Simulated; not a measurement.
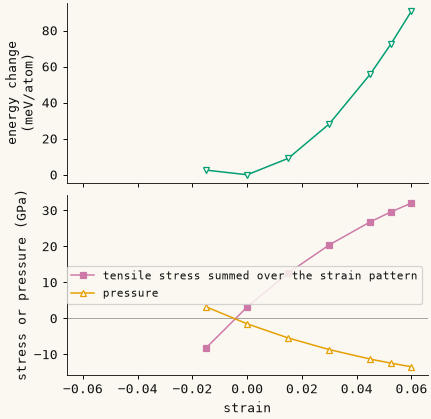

The picture above shows the energy change, tensile stress summed over the strain pattern and pressure against strain for Cu, space group Cmcm (No. 63).

Starting cell:
```xyz
2
Lattice="1.2185 -3.9764 0.0000 1.2185 3.9764 0.0000 0.0000 0.0000 2.4755" Properties=species:S:1:pos:R:3 pbc="T T T"
Cu    1.2185    2.9118    0.6189
Cu    1.2185   -2.9118    1.8566
```

Calculation: homogeneous strain of a crystal along one Voigt pattern with engineering shear, fractional coordinates fixed, by plane-wave density functional theory with PAW datasets, free energies less that of the undisturbed cell, pressure positive in compression; scalar-relativistic. Level: PBEsol, no spin polarisation.

- wave cutoff: 420 eV
- k mesh: 20×20×20
- occupations: Gaussian
- smearing width: 0.15 eV
- k shift: (0, 0, 0) (mesh steps)
- start: as given
- strain pattern: (1, 1, 0, 0, 0, 0) (xx yy zz yz xz xy with engineering shear)

The points at strain −0.0600, −0.0450 and −0.0300 are left out of the plot. What values does the calculation give there?

```tsv
strain	energy change (meV/atom)	tensile stress summed over the strain pattern (GPa)	pressure (GPa)
-0.0600	101	-57.2	23.6
-0.0450	51	-38.0	15.6
-0.0300	19	-21.8	8.9
```

Limits of the calculation: reference crystal is not relaxed.

Cost: 10 of the runs behind this (PBEsol single point; inputs of 2 atoms) took 24 to 53 s of wall time each (median 30 s), on one thread of Arm Neoverse V2 or Intel Xeon at 2.7 GHz. Launch command: `dft run input.yaml --threads 1 --pin off --max-ram 2560MiB --backend cpu --events-out ev --progress --plain --runs-dir out`. The hosts were shared with other jobs. The program was a development build.
